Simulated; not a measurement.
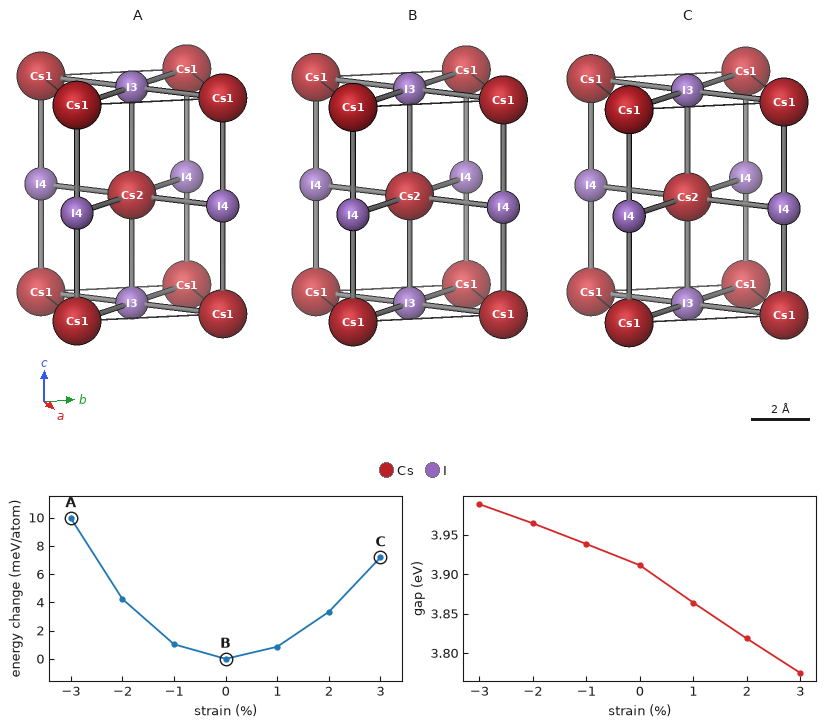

Members of a series of calculations on a crystal of CsI (set up in Fm-3m), marked on the first curve. Style: ball-and-stick. Shown: the cell of the calculation, slightly off an axis.

These are results of an electronic-structure code, DFT PBEsol, scalar-relativistic, plane waves, PAW, not measurements. Set-up: plane-wave cutoff 420 eV; k-point mesh 4 × 4 × 4; occupations gaussian; smearing width 0.02 eV; no spin polarisation.

Question: Which kind of strain is it, and how does the structure respond?

Answer: Biaxial strain in the a–b plane, c and atoms relaxed. A (strain −3.0 %): energy change 10.0 meV/atom, volume 52.71 Å³ per atom, gap 3.99 eV. B (strain 0.0 %): energy change 0.0 meV/atom, volume 55.69 Å³ per atom, gap 3.91 eV. C (strain 3.0 %): energy change 7.2 meV/atom, volume 58.69 Å³ per atom, gap 3.77 eV. The rest compares A with C. Cell: a = b 5.239 → 5.563 Å (+6.2 %), c 7.683 → 7.587 Å (−1.2 %). Volume +11.3 %. Near-neighbour distances before and after: Cs–I 3.704 → 3.933 Å, Cs–I 3.841 → 3.793 Å.

Wall time of the runs with 4 atoms in the input, where recorded: PBEsol single point, 5.9 s; PBEsol cell relaxation (6 runs), 23 to 26 s each. They ran on one thread (processor not recorded). This isn't a like-for-like benchmark. The program was a development build.
